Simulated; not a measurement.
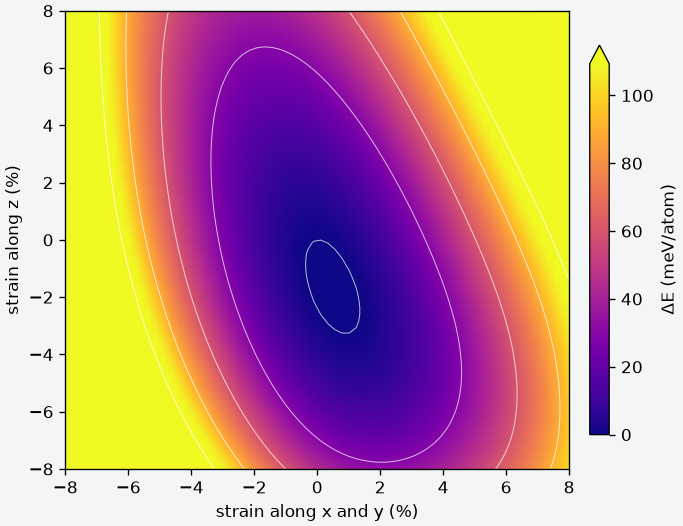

Energy landscape of Si (I4_1/amd, No. 141; 2 atoms in the cell). The cell is strained homogeneously, by one strain along x and y and another along z, with fractional coordinates fixed (x along [1 0 0], z along [0 0 1] of the conventional cell). First axis: strain along x and y. Second axis: strain along z. The scan uses a 5 × 5 grid. Energies are in meV/atom, from the lowest grid point. The reference cell is the one listed in the database, not relaxed at this level. Theory: DFT LDA, scalar-relativistic, plane waves, PAW. Settings: cutoff 420 eV, k-mesh 20×20×20, gaussian smearing 0.15 eV, no spin polarisation.

In the figure: a smooth colour map with a few white contour lines, one colour for all values above the top of the scale. Between grid points the surface is interpolated. 

### Summarise what can be read from the map.

The lowest grid point is at strain along x and y = 0 %, strain along z = 0 %. No other kind of well shows on this grid. The highest grid point, strain along x and y = −8 %, strain along z = −8 %, lies 390 meV/atom above the lowest. Round the minimum the valley is somewhat tilted: raising strain along x and y shifts the best value of strain along z downwards (coupling k₁₂/√(k₁₁k₂₂) about 0.5).
